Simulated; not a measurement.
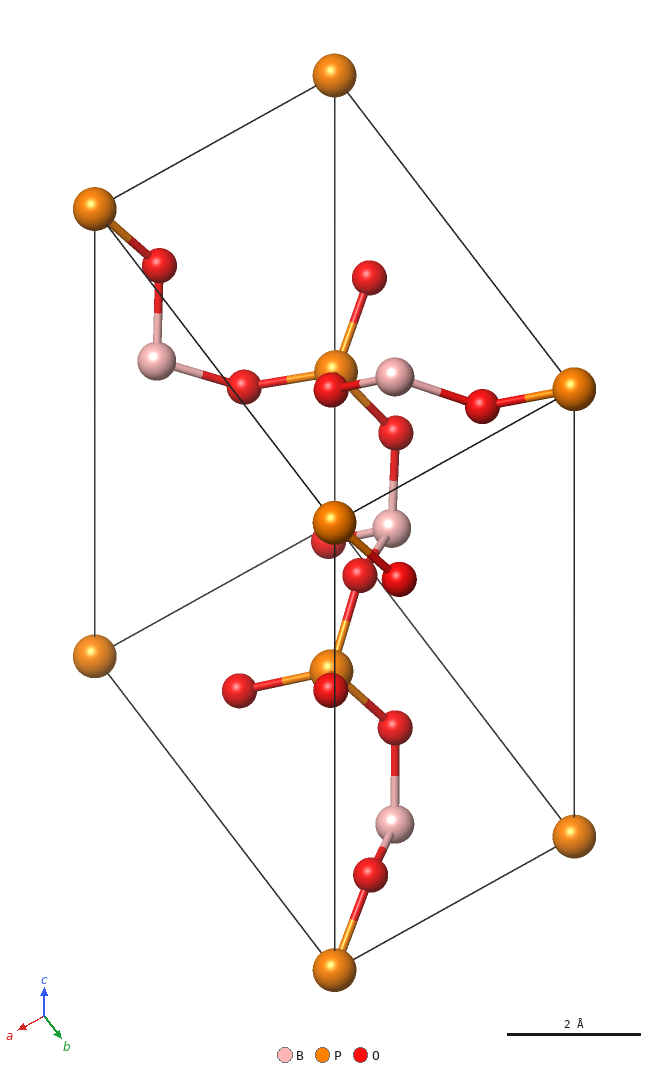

Crystal structure, ball-and-stick style, seen along [111]. The parallelepiped is the unit cell.

Cell dimensions are a = 4.33 Å, b = 6.64 Å, c = 7.61 Å, α = 115.86°, β = 106.53°, γ = 90.00°.

A stick is drawn for B–O up to 1.74 Å, O–P up to 2.01 Å (cut-off distances).

The composition is BPO4.

Question: Which atoms are bonded to P?

Answer: Four O in a distorted tetrahedral arrangement at about 1.5 Å.

Question: What extended units do the bonds make?

Answer: The bonds build a three-dimensional framework.

Its origin is a structure as deposited in the Crystallography Open Database. The cell is a frame of a molecular-dynamics run on it. The program was used for an electronic-structure calculation on it.

At this level of theory the cell isn't at rest (force components up to 1.6 eV/Å), so its distances can differ from those at equilibrium, the more so the softer the solid.
